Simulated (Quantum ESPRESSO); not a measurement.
Projected density-of-states run of TiS₂ (part 2 of 2)

TiS₂ (3 atoms in the cell); Kohn-Sham DFT of a periodic cell, LDA, DFT+U, PseudoDojo 0.4.1 SR LDA stringent, spin-polarised (Quantum ESPRESSO 7.5); cutoff 1142.88 eV, 6×6×4 k-mesh, fermi-dirac of 0.05 eV, collinear spins. The structure derives from an entry of the Crystallography Open Database.

Geometry of the input (Å; fractional positions):
```
3.4120  0.0000  0.0000
-1.7060  2.9549  0.0000
0.0000  0.0000  5.6950
Ti 0.0000  0.0000  0.0000
S  0.3333  0.6667  0.2500
S  0.6667  0.3333  0.7500
```

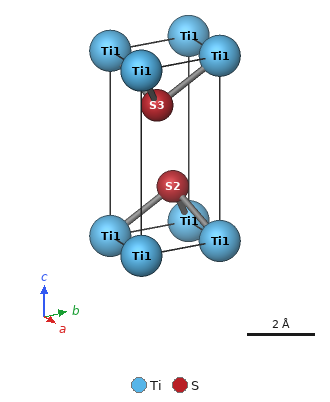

Fig. 1: The structure as given in the input (ball-and-stick view of the cell of the calculation, seen slightly off an axis; atoms are numbered from 1 in the order of the input).

## Log, continued
```
          k = 0.0000 0.0000 0.1498 (  5065 PWs)   bands (ev):

   -50.3741 -26.8843 -26.8396 -26.8396  -5.8579  -4.5078   3.1054   4.9093
     4.9093   6.6450   7.7600   7.7600   8.7882   8.7882   9.5869  11.1726
    11.1726  13.7067  14.9829  17.0588  17.0588  18.1188

          k = 0.0000 0.0000-0.2996 (  5012 PWs)   bands (ev):

   -50.3741 -26.8844 -26.8396 -26.8396  -5.6362  -4.8387   4.1718   4.9284
     4.9284   5.2652   7.6760   7.6760   8.7846   8.7846   9.7508  11.3133
    11.3133  13.9913  15.6465  17.0382  17.0382  17.9686

          k = 0.0000 0.1925 0.0000 (  5062 PWs)   bands (ev):

   -50.3716 -26.8783 -26.8706 -26.8467  -5.6782  -4.1680   2.8927   4.4381
     4.9586   6.0389   7.0582   7.5830   8.8631   9.4917   9.5731  10.6516
    10.8976  14.8173  15.4151  16.6972  17.9476  18.1060

          k = 0.0000 0.1925 0.1498 (  5052 PWs)   bands (ev):

   -50.3716 -26.8783 -26.8706 -26.8467  -5.5448  -4.3834   3.2718   4.4738
     4.9295   5.8783   7.1233   7.1464   8.8625   9.5083   9.9180  10.5315
    10.7407  14.7530  15.8574  16.5272  17.3640  18.3151

          k = 0.0000 0.1925-0.2996 (  5056 PWs)   bands (ev):

   -50.3715 -26.8784 -26.8706 -26.8467  -5.3244  -4.6888   3.8861   4.3666
     4.9731   6.0174   6.2878   7.0125   8.8715   9.4874  10.1326  10.3828
    10.9566  15.1176  16.0425  16.4342  17.2879  18.0669

          k = 0.0000 0.3849 0.0000 (  5030 PWs)   bands (ev):

   -50.3654 -26.9331 -26.8661 -26.8611  -4.8762  -4.0465   3.5082   3.9297
     4.0973   5.0320   6.3064   6.3438   8.6163   9.7481  10.0636  10.9804
    11.1577  14.6367  15.2177  15.8470  17.5242  18.1218

          k = 0.0000 0.3849 0.1498 (  5046 PWs)   bands (ev):

   -50.3654 -26.9331 -26.8662 -26.8611  -4.8196  -4.1049   3.1650   3.6223
     4.6691   4.9344   6.5456   6.8558   8.5093   9.7457  10.2685  10.4246
    10.8863  14.2883  14.3635  16.9756  17.4984  18.1301

          k = 0.0000 0.3849-0.2996 (  5028 PWs)   bands (ev):

   -50.3654 -26.9331 -26.8662 -26.8611  -4.6216  -4.3370   3.1403   3.5501
     4.9398   5.2378   6.3475   6.5274   8.5473   9.8104   9.9769  10.8038
    10.8557  14.0501  14.7494  16.0759  17.1015  18.8860

          k = 0.0000-0.5774 0.0000 (  5050 PWs)   bands (ev):

   -50.3614 -26.9645 -26.8684 -26.8602  -4.1875  -4.1753   2.5630   3.9456
     4.9894   5.0219   5.0725   6.1323   8.4968   9.7468  10.1698  11.0311
    11.3807  14.2191  14.7040  15.5068  16.8582  17.8767

          k = 0.0000-0.5774 0.1498 (  5032 PWs)   bands (ev):

   -50.3614 -26.9645 -26.8684 -26.8602  -4.2828  -4.0614   2.5120   3.4999
     4.8771   4.9304   5.9259   6.3012   8.4328   9.7286  10.1523  11.1519
    11.3166  13.3665  14.4865  16.0697  16.7341  17.5293

          k = 0.0000-0.5774-0.2996 (  5020 PWs)   bands (ev):

   -50.3614 -26.9645 -26.8684 -26.8603  -4.3199  -4.0055   2.4789   3.1729
     4.8554   4.9641   6.4598   6.5030   8.3172   9.7041  10.1301  10.9423
    11.6096  13.1241  14.1954  14.9628  16.9953  18.5411

          k = 0.1667 0.2887 0.0000 (  5049 PWs)   bands (ev):

   -50.3673 -26.9115 -26.8697 -26.8627  -5.1094  -4.0639   3.5767   4.0817
     4.4069   5.0870   5.7608   6.9448   9.0885   9.6901  10.0140  10.2636
    11.1851  15.8341  16.3010  16.3909  16.8112  17.3090

          k = 0.1667 0.2887 0.1498 (  5042 PWs)   bands (ev):

   -50.3673 -26.9115 -26.8697 -26.8627  -4.9937  -4.2173   3.4205   4.1566
     4.6246   5.2284   5.8323   6.7172   9.1490   9.5424  10.0580  10.3686
    10.9169  15.7310  15.9290  16.2195  16.8800  17.7245

          k = 0.1667 0.2887-0.2996 (  5050 PWs)   bands (ev):

   -50.3673 -26.9115 -26.8698 -26.8627  -4.7980  -4.4499   3.3874   3.9719
     5.0279   5.4998   5.8030   6.4351   9.2508   9.3881  10.0480  10.4814
    10.6088  15.7089  15.8676  16.5551  16.7085  17.4532

          k = 0.1667 0.4811 0.0000 (  5032 PWs)   bands (ev):

   -50.3622 -26.9478 -26.8841 -26.8602  -4.3496  -4.0150   3.0584   3.8655
     4.5814   4.8346   5.1531   5.8349   9.1897   9.6530  10.0719  10.5646
    11.0400  14.5996  15.7516  16.0828  17.1067  18.2124

          k = 0.1667 0.4811 0.1498 (  5018 PWs)   bands (ev):

   -50.3623 -26.9478 -26.8841 -26.8602  -4.3499  -4.0016   2.9595   3.4841
     4.6642   4.9776   5.3472   6.1599   9.0121   9.7753   9.9657  10.4962
    11.1281  14.5884  15.5425  15.8901  16.8628  17.6092

          k = 0.1667 0.4811-0.2996 (  5028 PWs)   bands (ev):

   -50.3623 -26.9478 -26.8841 -26.8603  -4.2549  -4.0975   2.9518   3.2833
     4.7075   5.1383   5.4966   6.0862   8.9892   9.7283   9.9225  10.6498
    11.3217  14.2929  15.0954  16.2770  16.8075  18.1087

          k = 0.3333 0.5774 0.0000 (  5028 PWs)   bands (ev):

   -50.3613 -26.9249 -26.9249 -26.8574  -4.0241  -4.0241   3.4053   3.6964
     3.6964   5.1412   5.1412   5.3570   9.5537   9.9175   9.9175  10.3646
    10.3646  13.9739  16.9652  16.9652  18.1061  18.4306

          k = 0.3333 0.5774 0.1498 (  5010 PWs)   bands (ev):

   -50.3613 -26.9249 -26.9249 -26.8574  -4.0215  -4.0215   3.5517   3.5517
     3.5781   5.0517   5.3243   5.3243   9.5645   9.7912   9.7912  10.6921
    10.6921  14.6803  15.9752  15.9752  17.8267  18.5922

          k = 0.3333 0.5774-0.2996 (  5040 PWs)   bands (ev):

   -50.3613 -26.9249 -26.9249 -26.8574  -4.0190  -4.0190   3.4320   3.4320
     3.8506   4.6559   5.4818   5.4818   9.5740   9.7204   9.7204  11.0171
    11.0171  15.1645  15.1645  15.9947  16.8889  18.6800

          k = 0.0000 0.1925-0.1498 (  5052 PWs)   bands (ev):

   -50.3716 -26.8783 -26.8706 -26.8467  -5.5353  -4.4000   3.3272   4.4418
     5.0049   6.0594   6.8887   6.9262   8.8730   9.4771   9.7670  10.5619
    11.1073  15.1452  15.5970  16.8597  17.7214  17.8147

          k = 0.0000 0.3849-0.1498 (  5046 PWs)   bands (ev):

   -50.3654 -26.9331 -26.8662 -26.8611  -4.7328  -4.2238   3.3053   3.8620
     4.8697   5.0390   5.8060   6.3253   8.6288   9.7995   9.9344  11.0823
    11.3331  14.0493  15.5121  16.0036  17.1157  17.9681

          k =-0.1667 0.4811-0.1498 (  5018 PWs)   bands (ev):

   -50.3623 -26.9478 -26.8841 -26.8602  -4.2465  -4.1189   3.0300   3.5625
     4.7272   5.0976   5.3041   5.6753   9.1794   9.6061  10.0053  10.6258
    11.3405  14.2475  16.0028  16.1869  16.8476  17.0473

 ------ SPIN DOWN ----------

          k = 0.0000 0.0000 0.0000 (  5071 PWs)   bands (ev):

   -50.3742 -26.8842 -26.8396 -26.8396  -6.0041  -4.2444   2.5126   4.8908
     4.8908   7.7709   7.8494   7.8494   8.7892   8.7892   9.2262  11.0333
    11.0333  13.5205  14.2348  17.0591  17.0591  18.8180

          k = 0.0000 0.0000 0.1498 (  5065 PWs)   bands (ev):

   -50.3741 -26.8843 -26.8396 -26.8396  -5.8579  -4.5078   3.1054   4.9093
     4.9093   6.6450   7.7600   7.7600   8.7881   8.7881   9.5869  11.1726
    11.1726  13.7066  14.9829  17.0588  17.0588  18.1188

          k = 0.0000 0.0000-0.2996 (  5012 PWs)   bands (ev):

   -50.3741 -26.8844 -26.8396 -26.8396  -5.6362  -4.8387   4.1718   4.9284
     4.9284   5.2652   7.6760   7.6760   8.7845   8.7845   9.7507  11.3133
    11.3133  13.9913  15.6465  17.0382  17.0382  17.9684

          k = 0.0000 0.1925 0.0000 (  5062 PWs)   bands (ev):

   -50.3716 -26.8783 -26.8706 -26.8467  -5.6782  -4.1680   2.8927   4.4381
     4.9587   6.0389   7.0582   7.5830   8.8630   9.4916   9.5730  10.6516
    10.8976  14.8173  15.4151  16.6972  17.9476  18.1059

          k = 0.0000 0.1925 0.1498 (  5052 PWs)   bands (ev):

   -50.3716 -26.8783 -26.8706 -26.8467  -5.5448  -4.3834   3.2718   4.4738
     4.9295   5.8783   7.1233   7.1463   8.8624   9.5082   9.9180  10.5315
    10.7407  14.7530  15.8574  16.5272  17.3640  18.3152

          k = 0.0000 0.1925-0.2996 (  5056 PWs)   bands (ev):

   -50.3716 -26.8784 -26.8706 -26.8467  -5.3244  -4.6887   3.8861   4.3665
     4.9731   6.0174   6.2878   7.0125   8.8714   9.4873  10.1326  10.3828
    10.9566  15.1176  16.0425  16.4342  17.2879  18.0669

          k = 0.0000 0.3849 0.0000 (  5030 PWs)   bands (ev):

   -50.3654 -26.9332 -26.8661 -26.8611  -4.8762  -4.0465   3.5082   3.9297
     4.0973   5.0321   6.3064   6.3438   8.6163   9.7480  10.0635  10.9804
    11.1578  14.6367  15.2176  15.8470  17.5242  18.1218

          k = 0.0000 0.3849 0.1498 (  5046 PWs)   bands (ev):

   -50.3654 -26.9331 -26.8662 -26.8611  -4.8196  -4.1049   3.1649   3.6223
     4.6691   4.9345   6.5456   6.8558   8.5092   9.7455  10.2684  10.4247
    10.8864  14.2883  14.3635  16.9756  17.4983  18.1301

          k = 0.0000 0.3849-0.2996 (  5028 PWs)   bands (ev):

   -50.3654 -26.9331 -26.8662 -26.8611  -4.6216  -4.3370   3.1403   3.5501
     4.9398   5.2378   6.3475   6.5274   8.5472   9.8103   9.9768  10.8038
    10.8558  14.0501  14.7494  16.0759  17.1015  18.8860

          k = 0.0000-0.5774 0.0000 (  5050 PWs)   bands (ev):

   -50.3614 -26.9645 -26.8684 -26.8602  -4.1875  -4.1753   2.5630   3.9456
     4.9894   5.0220   5.0725   6.1323   8.4967   9.7467  10.1697  11.0312
    11.3807  14.2191  14.7040  15.5068  16.8582  17.8767

          k = 0.0000-0.5774 0.1498 (  5032 PWs)   bands (ev):

   -50.3614 -26.9645 -26.8684 -26.8602  -4.2828  -4.0614   2.5120   3.4999
     4.8771   4.9305   5.9259   6.3012   8.4328   9.7285  10.1522  11.1519
    11.3166  13.3665  14.4865  16.0697  16.7341  17.5293

          k = 0.0000-0.5774-0.2996 (  5020 PWs)   bands (ev):

   -50.3614 -26.9645 -26.8684 -26.8603  -4.3199  -4.0055   2.4788   3.1729
     4.8554   4.9641   6.4598   6.5030   8.3171   9.7040  10.1300  10.9423
    11.6097  13.1241  14.1954  14.9628  16.9952  18.5411

          k = 0.1667 0.2887 0.0000 (  5049 PWs)   bands (ev):

   -50.3673 -26.9115 -26.8697 -26.8627  -5.1094  -4.0639   3.5767   4.0816
     4.4070   5.0870   5.7608   6.9448   9.0884   9.6900  10.0139  10.2636
    11.1851  15.8341  16.3010  16.3909  16.8112  17.3083

          k = 0.1667 0.2887 0.1498 (  5042 PWs)   bands (ev):

   -50.3673 -26.9115 -26.8697 -26.8627  -4.9937  -4.2172   3.4205   4.1567
     4.6246   5.2283   5.8323   6.7172   9.1489   9.5423  10.0580  10.3687
    10.9169  15.7310  15.9290  16.2195  16.8800  17.7245

          k = 0.1667 0.2887-0.2996 (  5050 PWs)   bands (ev):

   -50.3673 -26.9115 -26.8698 -26.8627  -4.7980  -4.4499   3.3874   3.9719
     5.0279   5.4998   5.8030   6.4351   9.2507   9.3880  10.0480  10.4815
    10.6089  15.7089  15.8676  16.5551  16.7085  17.4532

          k = 0.1667 0.4811 0.0000 (  5032 PWs)   bands (ev):

   -50.3623 -26.9478 -26.8841 -26.8602  -4.3496  -4.0149   3.0584   3.8655
     4.5814   4.8346   5.1531   5.8349   9.1896   9.6529  10.0718  10.5646
    11.0401  14.5996  15.7516  16.0828  17.1067  18.2123

          k = 0.1667 0.4811 0.1498 (  5018 PWs)   bands (ev):

   -50.3623 -26.9478 -26.8841 -26.8602  -4.3498  -4.0016   2.9595   3.4841
     4.6642   4.9776   5.3472   6.1599   9.0120   9.7752   9.9656  10.4962
    11.1281  14.5884  15.5425  15.8901  16.8628  17.6092

          k = 0.1667 0.4811-0.2996 (  5028 PWs)   bands (ev):

   -50.3623 -26.9478 -26.8841 -26.8603  -4.2549  -4.0975   2.9518   3.2833
     4.7075   5.1383   5.4967   6.0862   8.9892   9.7282   9.9224  10.6498
    11.3218  14.2929  15.0953  16.2770  16.8075  18.1087

          k = 0.3333 0.5774 0.0000 (  5028 PWs)   bands (ev):

   -50.3613 -26.9249 -26.9249 -26.8573  -4.0241  -4.0241   3.4053   3.6964
     3.6964   5.1412   5.1412   5.3570   9.5536   9.9173   9.9173  10.3647
    10.3647  13.9739  16.9652  16.9652  18.1061  18.4306

          k = 0.3333 0.5774 0.1498 (  5010 PWs)   bands (ev):

   -50.3613 -26.9249 -26.9249 -26.8574  -4.0215  -4.0215   3.5517   3.5517
     3.5781   5.0517   5.3243   5.3243   9.5644   9.7910   9.7910  10.6921
    10.6921  14.6802  15.9752  15.9752  17.8267  18.5922

          k = 0.3333 0.5774-0.2996 (  5040 PWs)   bands (ev):

   -50.3613 -26.9249 -26.9249 -26.8574  -4.0190  -4.0190   3.4320   3.4320
     3.8506   4.6559   5.4818   5.4818   9.5739   9.7202   9.7202  11.0171
    11.0171  15.1645  15.1645  15.9947  16.8889  18.6798

          k = 0.0000 0.1925-0.1498 (  5052 PWs)   bands (ev):

   -50.3716 -26.8783 -26.8706 -26.8467  -5.5353  -4.4000   3.3272   4.4418
     5.0049   6.0594   6.8887   6.9262   8.8730   9.4771   9.7670  10.5619
    11.1074  15.1452  15.5970  16.8597  17.7215  17.8147

          k = 0.0000 0.3849-0.1498 (  5046 PWs)   bands (ev):

   -50.3654 -26.9332 -26.8661 -26.8611  -4.7328  -4.2238   3.3052   3.8620
     4.8697   5.0390   5.8061   6.3253   8.6288   9.7994   9.9343  11.0824
    11.3331  14.0493  15.5121  16.0036  17.1157  17.9681

          k =-0.1667 0.4811-0.1498 (  5018 PWs)   bands (ev):

   -50.3623 -26.9478 -26.8841 -26.8602  -4.2465  -4.1189   3.0300   3.5625
     4.7272   5.0976   5.3042   5.6753   9.1793   9.6060  10.0052  10.6259
    11.3406  14.2475  16.0028  16.1869  16.8476  17.0473

     the spin up/dw Fermi energies are     8.0765    8.0764 ev

!    total energy              =    -162.92135852 Ry
     estimated scf accuracy    <          1.8E-10 Ry
     smearing contrib. (-TS)   =      -0.00002032 Ry
     internal energy E=F+TS    =    -162.92133820 Ry

     The total energy is F=E-TS. E is the sum of the following terms:
     one-electron contribution =     -77.51522183 Ry
     hartree contribution      =      46.27198215 Ry
     xc contribution           =     -29.85984669 Ry
     ewald contribution        =    -102.09707466 Ry
     Hubbard energy            =       0.27882282 Ry

     total magnetization       =    -0.00 Bohr mag/cell
     absolute magnetization    =     0.00 Bohr mag/cell

     convergence has been achieved in  16 iterations

     Forces acting on atoms (cartesian axes, Ry/au):

     atom    1 type  1   force =     0.00000000   -0.00000000    0.00000000
     atom    2 type  2   force =     0.00000000    0.00000000   -0.01118820
     atom    3 type  2   force =     0.00000000    0.00000000    0.01118820

     Total force =     0.015822     Total SCF correction =     0.000013

     Computing stress (Cartesian axis) and pressure

          total   stress  (Ry/bohr**3)                   (kbar)     P=      -14.38
  -0.00004349   0.00000000   0.00000000           -6.40        0.00        0.00
   0.00000000  -0.00004349   0.00000000            0.00       -6.40        0.00
   0.00000000   0.00000000  -0.00020618            0.00        0.00      -30.33

=------------------------------------------------------------------------------=
   JOB DONE.
=------------------------------------------------------------------------------=
```

## File projwfc.out
```
This program is part of the open-source Quantum ESPRESSO suite
     for quantum simulation of materials; please cite
         "P. Giannozzi et al., J. Phys.:Condens. Matter 21 395502 (2009);
         "P. Giannozzi et al., J. Phys.:Condens. Matter 29 465901 (2017);
         "P. Giannozzi et al., J. Chem. Phys. 152 154105 (2020);
          URL
     in publications or presentations arising from this work. More details at

     ./tmp/pwscf.save/

     IMPORTANT: XC functional enforced from input :
     Exchange-correlation= PW
                           (   1   4   0   0   0   0   0)
     Any further DFT definition will be discarded
     Please, verify this is what you really want

     G-vector sticks info
     --------------------
     sticks:   dense  smooth     PW     G-vecs:    dense   smooth      PW
     Sum         955     955    283                40293    40293    6303

     Using Slab Decomposition

     Optimized tetrahedron method (read from file)
     [opt_tetra]  Optimized tetrahedron method is used.

     Calling projwave ....

  Problem Sizes
  natomwfc =           18
  nbnd     =           22
  nkstot   =          124
  npwx     =         5081
  nkb      =           54

     Atomic states used for projection
     (read from pseudopotential files):

     state #   1: atom   1 (Ti ), wfc  1 (l=0 m= 1)
     state #   2: atom   1 (Ti ), wfc  2 (l=1 m= 1)
     state #   3: atom   1 (Ti ), wfc  2 (l=1 m= 2)
     state #   4: atom   1 (Ti ), wfc  2 (l=1 m= 3)
     state #   5: atom   1 (Ti ), wfc  3 (l=2 m= 1)
     state #   6: atom   1 (Ti ), wfc  3 (l=2 m= 2)
     state #   7: atom   1 (Ti ), wfc  3 (l=2 m= 3)
     state #   8: atom   1 (Ti ), wfc  3 (l=2 m= 4)
     state #   9: atom   1 (Ti ), wfc  3 (l=2 m= 5)
     state #  10: atom   1 (Ti ), wfc  4 (l=0 m= 1)
     state #  11: atom   2 (S  ), wfc  1 (l=0 m= 1)
     state #  12: atom   2 (S  ), wfc  2 (l=1 m= 1)
     state #  13: atom   2 (S  ), wfc  2 (l=1 m= 2)
     state #  14: atom   2 (S  ), wfc  2 (l=1 m= 3)
     state #  15: atom   3 (S  ), wfc  1 (l=0 m= 1)
     state #  16: atom   3 (S  ), wfc  2 (l=1 m= 1)
     state #  17: atom   3 (S  ), wfc  2 (l=1 m= 2)
     state #  18: atom   3 (S  ), wfc  2 (l=1 m= 3)

[... projections at each k point ...]
Lowdin Charges:

     Atom #   1: total charge =  11.0381, s =  2.5375, p =  5.9970, d =  2.5036,
                 spin up      =   5.5190, s =  1.2688,
                 spin up      =   5.5190, p =  2.9985, pz=  0.9997, px=  0.9994, py=  0.9994,
                 spin up      =   5.5190, d =  1.2518, dz2=  0.1290, dxz=  0.3294, dyz=  0.3294, dx2-y2=  0.2320, dxy=  0.2320,
                 spin down    =   5.5190, s =  1.2688,
                 spin down    =   5.5190, p =  2.9985, pz=  0.9997, px=  0.9994, py=  0.9994,
                 spin down    =   5.5190, d =  1.2518, dz2=  0.1290, dxz=  0.3294, dyz=  0.3294, dx2-y2=  0.2320, dxy=  0.2320,
                 polarization =  -0.0000, s = -0.0000, p =  0.0000, d = -0.0000,
     Atom #   2: total charge =   6.3979, s =  1.8076, p =  4.5904, d =  0.0000,
                 spin up      =   3.1990, s =  0.9038,
                 spin up      =   3.1990, p =  2.2952, pz=  0.7808, px=  0.7572, py=  0.7572,
                 spin up      =   3.1990, d =  0.0000, dz2=  0.0000, dxz=  0.0000, dyz=  0.0000, dx2-y2=  0.0000, dxy=  0.0000,
                 spin down    =   3.1990, s =  0.9038,
                 spin down    =   3.1990, p =  2.2952, pz=  0.7808, px=  0.7572, py=  0.7572,
                 spin down    =   3.1990, d =  0.0000, dz2=  0.0000, dxz=  0.0000, dyz=  0.0000, dx2-y2=  0.0000, dxy=  0.0000,
                 polarization =   0.0000, s =  0.0000, p =  0.0000, d =  0.0000,
     Atom #   3: total charge =   6.3979, s =  1.8076, p =  4.5904, d =  0.0000,
                 spin up      =   3.1990, s =  0.9038,
                 spin up      =   3.1990, p =  2.2952, pz=  0.7808, px=  0.7572, py=  0.7572,
                 spin up      =   3.1990, d =  0.0000, dz2=  0.0000, dxz=  0.0000, dyz=  0.0000, dx2-y2=  0.0000, dxy=  0.0000,
                 spin down    =   3.1990, s =  0.9038,
                 spin down    =   3.1990, p =  2.2952, pz=  0.7808, px=  0.7572, py=  0.7572,
                 spin down    =   3.1990, d =  0.0000, dz2=  0.0000, dxz=  0.0000, dyz=  0.0000, dx2-y2=  0.0000, dxy=  0.0000,
                 polarization =   0.0000, s =  0.0000, p =  0.0000, d =  0.0000,
     Spilling Parameter:   0.0069

=------------------------------------------------------------------------------=
   JOB DONE.
=------------------------------------------------------------------------------=
```

## Summary

| quantity | value |
| --- | --- |
| outcome | converged |
| space group (tolerance 0.01 Å) | P-3m1 (164) |
| electrons treated | 24 |
| free energy | −2216.6580 eV |
| net moment of the cell (fixed by the input) | 0.00 μB |
| integrated absolute moment | 0.00 μB |
| pressure | −1.44 GPa |
| largest force (length of the vector) | 0.288 eV/Å |
| hardware | 1 thread of Arm Neoverse V1, 24 GiB of memory available, shared host |
| wall time | 4.7 min |
| peak memory | 0.31 GiB |
